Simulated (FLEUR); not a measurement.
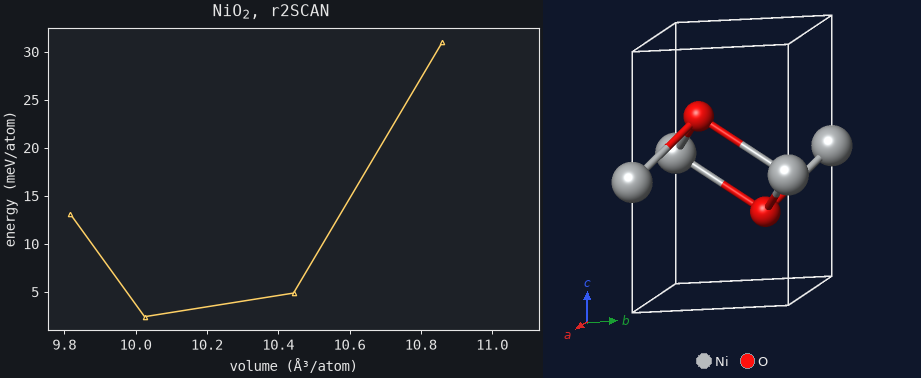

The picture above shows the energy against volume for NiO₂, space group P-3m1 (No. 164). The conventional cell is drawn beside the plot.

Cell as given: a = 2.799 Å, b = 2.799 Å, c = 4.618 Å, α = 90.00°, β = 90.00°, γ = 120.00°; 3 atoms.

How it was computed, with FLEUR MaX-R8.1 (later development tree): all-electron LAPW DFT, collinear spins; energies at scaled volumes of the given cell, shape and fractions fixed, counted from the fit's minimum, third-order Birch-Murnaghan fit. Level: r2SCAN, collinear spin.

```tsv
setting	value
k mesh	11×11×6
occupations	Fermi–Dirac
smearing width	0.05 eV
potentials	all electron
program settings	basis FLAPW, kmax 5.44 1/bohr
```

The point at volume 11.07 Å³/atom is left out of the plot. What does the calculation give there?

```json
{"volume (Å³/atom)": "11.07", "energy (meV/atom)": "51.10"}
```

Caveats: shape and atomic fractions are frozen while scaling, which makes layered, chain and framework solids too stiff.
